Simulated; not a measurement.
# CaF2: a jump into a vacancy on the Ca sites, part 2 of 4

The task, for CaF2: estimate the barrier for vacancy migration on the Ca sites.

DFT PBE, scalar-relativistic, plane waves, PAW. The steps go on from the part before.

## Step 4: The atom set half-way, relaxed in that symmetry

Input file input.yaml:

```yaml
crystal:
  lattice:
    - [0.0, 5.5104366697, -5.5104366697]
    - [-5.5104366697, 0.0, -5.5104366697]
    - [-5.5104366697, 5.5104366697, 0.0]
  atoms:
    - { symbol: Ca, position: [-0.25, 1.0, 0.5] }
    - { symbol: Ca, position: [0.5, 0.5, 0.5] }
    - { symbol: Ca, position: [0.0, 0.5, 0.5] }
    - { symbol: Ca, position: [0.5, 0.0, 0.0] }
    - { symbol: Ca, position: [0.0, 1.0, 0.0] }
    - { symbol: Ca, position: [0.5, 0.5, 0.0] }
    - { symbol: Ca, position: [0.0, 0.5, 0.0] }
    - { symbol: F, position: [0.625, 0.125, 0.125] }
    - { symbol: F, position: [0.125, 0.125, 0.125] }
    - { symbol: F, position: [0.625, 0.625, 0.125] }
    - { symbol: F, position: [0.125, 0.625, 0.125] }
    - { symbol: F, position: [0.625, 0.125, 0.625] }
    - { symbol: F, position: [0.125, 0.125, 0.625] }
    - { symbol: F, position: [0.625, 0.625, 0.625] }
    - { symbol: F, position: [0.125, 0.625, 0.625] }
    - { symbol: F, position: [0.875, 0.375, 0.375] }
    - { symbol: F, position: [0.375, 0.375, 0.375] }
    - { symbol: F, position: [0.875, 0.875, 0.375] }
    - { symbol: F, position: [0.375, 0.875, 0.375] }
    - { symbol: F, position: [0.875, 0.375, 0.875] }
    - { symbol: F, position: [0.375, 0.375, 0.875] }
    - { symbol: F, position: [0.875, 0.875, 0.875] }
    - { symbol: F, position: [0.375, 0.875, 0.875] }
total_charge: -2
basis:
  ecutwfc: 420
kpoints:
  mp_grid: { grid: [4, 4, 4] }
hamiltonian:
  xc: pbe
scf:
  occupations: { method: gaussian, width: 0.05 }
output:
  forces: true
  stress: true
  eigenvalues: true
  write_density: true
  write_potential: true
  elf: true
  volumetric_format: npy
relax:
  adjacent_minimum: "off"
  f_tol: 0.02
  max_steps: 60
  escape_saddle: false
```

Command:

```console
$ dft run input.yaml --threads 4 --pin off --max-ram 9216MiB --backend cpu --events-out ev --progress --plain --runs-dir out
```

Log:

```text
Warning: output.stress: scf.convergence.dr2_threshold = 1e-7 eV (the SCF's general default) is looser than the 2.3e-9 eV advised for a printed stress (1e-10 eV for each atom of the cell: 23). What an SCF threshold leaves in a stress goes as its square root, and in the free energy as the threshold itself, and one threshold admits the most on a small cell: of the crystals measured, under no hybrid functional and no lock of the moments, on runs that ended without the residual-converged pass, on stresses that held no estimate of that error, the worst erred by over 100 MPa in a component at 1e-7 eV an atom and by under 5 at 1e-10. Every solve of this run answers to scf.convergence.dr2_threshold, and the tensor of one is reported: a single SCF on the reported geometry and on this run's grids (its basis.xc_grid and basis.ecutrho_ratio typed), with scf.convergence.dr2_threshold at 2.3e-9 eV or tighter, prints it and tightens no other solve. Else set scf.convergence.dr2_threshold to 2.3e-9 eV or tighter. The threshold is an SCF's pass mark: one that does not reach it within its budget of iterations ends unconverged, or closes short of it on a stop that the run arms, and scf.convergence.dr2_threshold's page says what that costs each kind of run
Warning: RAYON_NUM_THREADS=4 ignored (pool sized by the plan → 4); use --threads N
Engine: dft, aarch64-unknown-linux-gnu
Pseudopotentials: kind: paw
Pseudopotential: Ca, paw, valence charge 10, recommended cutoff 420 eV (normal), Ca.paw
Pseudopotential: F, paw, valence charge 7, recommended cutoff 420 eV (normal), F.paw
Functional definition: PBE
  parameter kappa = 0.804
  parameter beta = 0.06672455060314922
  exchange = pbe_x(kappa = kappa, mu = beta*pi^2/3)
  correlation = pbe_c(beta = beta)
Crystal: 23 atoms, lattice volume = 334.648 Å³
Basis set: ecut = 420 eV, 6567 PW (Γ), exchange–correlation on 108×108×108 points (8 copies of the dense FFT grid, shifted against one another)
Bands: 115, of which v1, the nominal top of the filled ones, is band 92 counted from 1 (91 counted from 0)
Symmetry: 8 space group operations
Space group: Immm (ITA 71), of the structure as read, at distance tolerance 6.9e-5 Å
k-points: 18 of 64
Non-local potential: Ca, projectors of the file, l = 0: 3, l = 1: 2, l = 2: 2
Non-local potential: F, projectors of the file, l = 0: 2, l = 1: 2, l = 2: 1
PAW form: soft (Blöchl's): semilocal exchange-correlation on the pseudo side does not see the compensation charge
PAW one-centre angular grid: Ca, 110 points (default); XC on 64 Gauss nodes
PAW one-centre angular grid: F, 110 points (default); XC on 64 Gauss nodes
Initial density: superposition of atomic densities (neutral atoms scaled as one to the charged cell's electrons: chi_scale 0, normalization atom), corrected by the library's trained network
Initial wavefunctions: pseudopotential atomic-orbital guess
Functional: x = pbe(κ = 0.804, μ = 0.2195149727645171), c = pbe(β = 0.06672455060314922)
SCF iter   1: F=—  HF=-25660.678945 eV  |F-HF|=—  |Δ(HF+E_count)|=         —  Δρ=3.71e-2  dr2=4.33e0  ethr=1.77e-3  ⟨swp⟩=8.1  Hψ=11634  notcnv=0  defer=173
preconditioner: auto → Resta (q_TF=auto, 2.469 Å⁻¹)  ε∞=3.3  [insulator: Δε(μ)=1.964 eV  Ē_g=17.244 eV  σ=0.050 eV  W_gap=1.00  n_scr=64 (ndim 8)  ℏωp=26.3 eV  f_vac=0.162  D(μ)=0.00/eV (n_scr^D=0)  ε∞_Penn≈3.3]
SCF iter   2: F=—  HF=-25659.412559 eV  |F-HF|=—  |Δ(HF+E_count)|=    1.27e0  Δρ=1.41e-2  dr2=7.26e-1  ethr=1.77e-3  ⟨swp⟩=2.6  Hψ=4013  notcnv=0  defer=305
SCF iter   3: F=—  HF=-25659.211161 eV  |F-HF|=—  |Δ(HF+E_count)|=   2.01e-1  Δρ=6.17e-3  dr2=2.55e-1  ethr=3.95e-4  ⟨swp⟩=3.8  Hψ=3855  notcnv=0  defer=309
SCF iter   4: F=—  HF=-25659.115630 eV  |F-HF|=—  |Δ(HF+E_count)|=   9.55e-2  Δρ=1.70e-3  dr2=1.14e-2  ethr=1.39e-4  ⟨swp⟩=3.9  Hψ=3140  notcnv=0  defer=310
SCF iter   5: F=—  HF=-25659.116611 eV  |F-HF|=—  |Δ(HF+E_count)|=   9.82e-4  Δρ=1.20e-3  dr2=2.91e-3  ethr=6.22e-6  ⟨swp⟩=2.6  Hψ=3787  notcnv=0  defer=305
SCF iter   6: F=—  HF=-25659.114466 eV  |F-HF|=—  |Δ(HF+E_count)|=   2.15e-3  Δρ=4.07e-4  dr2=4.06e-4  ethr=1.58e-6  ⟨swp⟩=2.0  Hψ=3351  notcnv=0  defer=305
SCF iter   7: F=—  HF=-25659.114618 eV  |F-HF|=—  |Δ(HF+E_count)|=   1.52e-4  Δρ=1.12e-4  dr2=3.46e-5  ethr=2.20e-7  ⟨swp⟩=2.0  Hψ=3042  notcnv=0  defer=305
SCF iter   8: F=-25659.114652 eV  HF=-25659.114652 eV  |F-HF|=4.16e-7  |Δ(HF+E_count)|=   3.38e-5  Δρ=5.82e-5  dr2=8.43e-6  ethr=5.43e-9  ⟨swp⟩=21.1  Hψ=23108  notcnv=0
SCF 1 converged in 8 iterations: F = -25659.114652 eV  dr2 = 8.43e-6
relax step   1: F+E_penalty+E_count = -25659.11465183 eV  Δ(F+E_penalty+E_count) = +0.000e0 eV  max|allowed force component| = 4.827e1 eV/Å  Δτ_max = 0.0000 Å  (8 SCF iters, dr2 threshold 1.00e-5 eV, accepted)
[... from here on, the SCF cycles and remarks between the steps are left out ...]
relax step   2: F+E_penalty+E_count = -25672.74229617 eV  Δ(F+E_penalty+E_count) = -1.363e1 eV  max|allowed force component| = 2.080e1 eV/Å  Δτ_max = 0.1987 Å  (7 SCF iters, dr2 threshold 1.00e-4 eV, accepted)
relax step   3: F+E_penalty+E_count = -25679.02537965 eV  Δ(F+E_penalty+E_count) = -6.283e0 eV  max|allowed force component| = 6.907e0 eV/Å  Δτ_max = 0.1974 Å  (6 SCF iters, dr2 threshold 1.00e-4 eV, accepted)
relax step   4: F+E_penalty+E_count = -25680.77684666 eV  Δ(F+E_penalty+E_count) = -1.751e0 eV  max|allowed force component| = 1.118e0 eV/Å  Δτ_max = 0.2000 Å  (7 SCF iters, dr2 threshold 1.00e-4 eV, accepted)
relax step   5: F+E_penalty+E_count = -25680.85770789 eV  Δ(F+E_penalty+E_count) = -8.086e-2 eV  max|allowed force component| = 1.219e-1 eV/Å  Δτ_max = 0.0577 Å  (5 SCF iters, dr2 threshold 7.81e-5 eV, accepted)
relax step   6: F+E_penalty+E_count = -25680.86073434 eV  Δ(F+E_penalty+E_count) = -3.026e-3 eV  max|allowed force component| = 1.152e-2 eV/Å  Δτ_max = 0.0104 Å  (5 SCF iters, dr2 threshold 9.29e-7 eV, accepted)
relax step   7: F+E_penalty+E_count = -25680.86073439 eV  Δ(F+E_penalty+E_count) = -5.220e-8 eV  max|allowed force component| = 1.157e-2 eV/Å  Δτ_max = 0.0000 Å  (3 SCF iters, accepted)
SCF converged after 3 iterations
Free energy (F): -25680.860734 eV
Harris-Foulkes:  -25680.860734 eV  (|F-HF|=1.68e-8)
Internal energy: -25680.860734 eV  (E = F + TS)
E sigma→0 (E₀):  -25680.860734 eV
Fermi energy:    5.718688 eV
--- Per-component energies (eV) ---
  E_band       = -1550.098710
  E_kinetic    = 5293.138771
  E_local      = -14884.013003  (includes V_loc(G=0)·N_el)
  E_nonlocal   = 1622.443266
  E_hartree    = 5402.628675
  E_xc         = -2267.528651
  E_vxc        = -2873.732378  (∫ρ·V_xc dr)
  E_paw        = -9220.911721  (= ΣΔE_a)
  E_vpaw       = -1513.229069  (= ΣTr[D̂ρ^β])
  E_aug_tail   = 0.033194  (compensation charges beyond the density's cutoff)
  E_ewald      = -11626.651266
  E_smearing   = -0.000000  (= −TS)
  E_closure    = -0.000000  (closes the sum)
  E_deformation_potential = -26.765866  (in the stress; not in F)
  Σ components = -25680.860734   (vs F -25680.860734, Δ=0.00e0)
--- Forces (eV/Å), atoms counted from 1 ---
  atom   1  Ca     0.00000000     0.00000000     0.00000000
  atom   2  Ca     0.00299322    -0.00498225    -0.00498225
  atom   3  Ca    -0.00299322     0.00498225     0.00498225
  atom   4  Ca     0.00299322     0.00498225     0.00498225
  atom   5  Ca    -0.00299322    -0.00498225    -0.00498225
  atom   6  Ca     0.00000000    -0.00536185     0.00536185
  atom   7  Ca     0.00000000     0.00536185    -0.00536185
  atom   8  F     -0.00091766    -0.00018471     0.00127715
  atom   9  F     -0.00091766     0.00127715    -0.00018471
  atom  10  F     -0.01157471     0.00000000     0.00000000
  atom  11  F      0.00273310     0.00000000     0.00000000
  atom  12  F     -0.00157783     0.00000000     0.00000000
  atom  13  F      0.00141164    -0.00000000    -0.00000000
  atom  14  F     -0.00091766    -0.00127715     0.00018471
  atom  15  F     -0.00091766     0.00018471    -0.00127715
  atom  16  F      0.00091766     0.00127715    -0.00018471
  atom  17  F      0.00091766    -0.00018471     0.00127715
  atom  18  F      0.00157783    -0.00000000    -0.00000000
  atom  19  F     -0.00141164     0.00000000     0.00000000
  atom  20  F      0.01157471    -0.00000000     0.00000000
  atom  21  F     -0.00273310    -0.00000000    -0.00000000
  atom  22  F      0.00091766     0.00018471    -0.00127715
  atom  23  F      0.00091766    -0.00127715     0.00018471
  max |Σ_I F_I| component: 1.08e-18 eV/Å
--- Stress (GPa, compression-positive) ---
        3.567785      -0.000000      -0.000000
       -0.000000      -3.749476       1.994408
       -0.000000       1.994408      -3.749476
  P = ⅓ Tr σ = -1.3104 GPa (-13.104 kbar)
--- Band table (eV; the first three rows and the last of 18) ---
  k-point 0: bands = ["-35.6214", "-34.0307", "-34.0151", "-33.9751", "-33.9704", "-33.9633", "-33.9552", "-19.0803", "-18.3885", "-17.9773", "-17.9123", "-17.6299", "-17.5940", "-17.4843", "-17.4543", "-17.3002", "-17.1941", "-17.0912", "-17.0834", "-17.0719", "-17.0329", "-16.9371", "-16.7062", "-16.6603", "-16.5882", "-15.5119", "-15.0607", "-15.0394", "-15.0373", "-15.0301", "-15.0237", "-15.0215", "-14.9858", "-14.9805", "-14.9698", "-14.9513", "-14.9507", "-14.5915", "-14.5054", "-14.4479", "-14.4103", "-14.4095", "-14.0901", "-13.9959", "-0.8391", "-0.4224", "-0.3366", "-0.1494", "0.1003", "0.2475", "0.2717", "0.3437", "0.3788", "0.4004", "0.4806", "0.6013", "0.7081", "0.7698", "0.7976", "0.8264", "0.9346", "0.9722", "1.0130", "1.0192", "1.0931", "1.1848", "1.2007", "1.2295", "1.2318", "1.3340", "1.3471", "1.4221", "1.4782", "1.6069", "1.6139", "1.6469", "1.6644", "1.6842", "1.7634", "1.7771", "1.8007", "1.8815", "1.9429", "2.0568", "2.2161", "2.2568", "2.3062", "2.3979", "2.4907", "2.6120", "2.6565", "2.7786", "8.6588", "9.3096", "9.8451", "10.0761", "10.4491", "10.5147", "10.5262", "10.6428", "10.9764", "11.2171", "11.3385", "11.4028", "11.4406", "11.5012", "11.6123", "11.6240", "11.6247", "11.7530", "11.7910", "11.8369", "11.8610", "11.8837", "12.1910"]
[... 3 lines left out ...]
--- Relaxed structure (7 steps of the walk, 7 accepted, 0 SCFs on fresh bases) ---
  F+E_penalty+E_count = -25680.86073439 eV   max|allowed force component| = 1.157e-2 eV/Å
  atoms:
    - { symbol: Ca, position: [-0.25, 1.0, 0.5] }
    - { symbol: Ca, position: [0.4766384491031062, 0.5376608045138609, 0.5090622972799269] }
    - { symbol: Ca, position: [0.023361550896893873, 0.462339195486139, 0.4909377027200733] }
    - { symbol: Ca, position: [0.47663844910310627, 0.009062297279926607, 0.03766080451386086] }
    - { symbol: Ca, position: [0.023361550896893846, 0.9909377027200732, -0.03766080451386089] }
    - { symbol: Ca, position: [0.5098626787007621, 0.5, 0.0] }
    - { symbol: Ca, position: [-0.009862678700762156, 0.5, 0.0] }
    - { symbol: F, position: [0.6481357882230616, 0.12955798714952177, 0.11909928303935025] }
    - { symbol: F, position: [0.10320694158806633, 0.12955798714952182, 0.11909928303935019] }
    - { symbol: F, position: [0.6235289789630479, 0.6264710210369521, 0.12647102103695207] }
    - { symbol: F, position: [0.1434213650006248, 0.6065786349993751, 0.1065786349993752] }
    - { symbol: F, position: [0.5661036181288994, 0.18389638187110052, 0.6838963818711006] }
    - { symbol: F, position: [0.12334063241189769, 0.1266593675881023, 0.6266593675881023] }
    - { symbol: F, position: [0.6481357882230616, 0.6190992830393502, 0.6295579871495218] }
    - { symbol: F, position: [0.10320694158806637, 0.6190992830393502, 0.6295579871495219] }
    - { symbol: F, position: [0.8518642117769386, 0.3809007169606498, 0.3704420128504783] }
    - { symbol: F, position: [0.39679305841193363, 0.3809007169606498, 0.3704420128504783] }
    - { symbol: F, position: [0.9338963818711005, 0.8161036181288995, 0.31610361812889964] }
    - { symbol: F, position: [0.37665936758810237, 0.8733406324118979, 0.37334063241189763] }
    - { symbol: F, position: [0.8764710210369521, 0.37352897896304815, 0.8735289789630479] }
    - { symbol: F, position: [0.35657863499937525, 0.39342136500062475, 0.8934213650006249] }
    - { symbol: F, position: [0.851864211776938, 0.8704420128504783, 0.8809007169606498] }
    - { symbol: F, position: [0.3967930584119337, 0.8704420128504782, 0.88090071696065] }
```

Run time: 2.2 min. Hardware: 4 threads of Arm Neoverse V1, shared host; peak memory 1.3 GiB.

Relaxation path:

```
step  E - E(step 1) (eV/cell)  largest force component (eV/Å)
   1                   0.0000                         48.2676
   2                 -13.6276                         20.8038
   3                 -19.9107                          6.9065
   4                 -21.6622                          1.1181
   5                 -21.7431                          0.1219
   6                 -21.7461                          0.0115
   7                 -21.7461                          0.0116
```

Step 1 is the start.

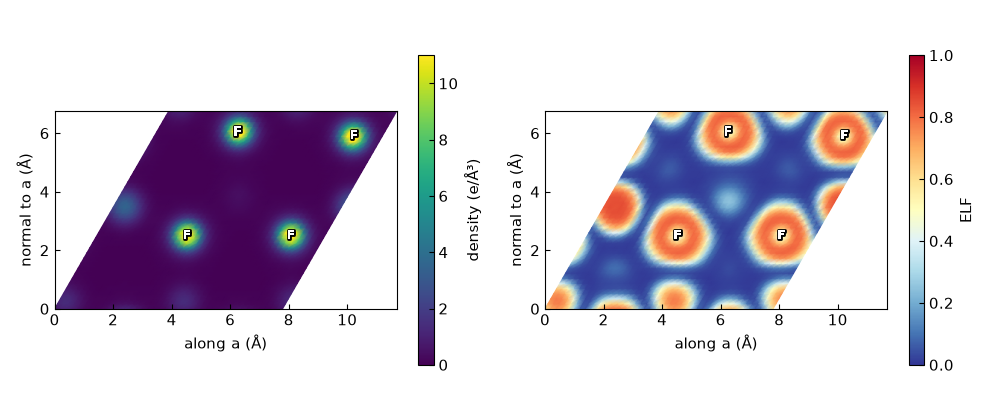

Density (left) and ELF (right) in a lattice plane of the grid's cell (edges 7.79 and 7.79 Å, at 0.381 of the third edge), which holds F. Only atoms in the plane are labelled; the density scale stops at 11.00 e/Å³. Both are smooth fields of the valence electrons: close to the nuclei they are not physical.

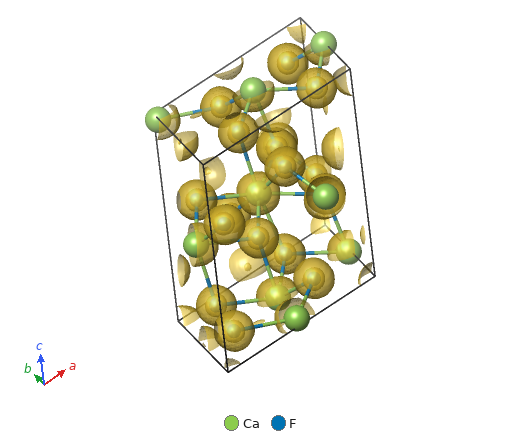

Surface of ELF = 0.77, drawn in one cell.

Outside the cores ELF peaks at 0.83 in the shell around F, 0.6 Å from F.

(Part 2 of 4 ends here.)
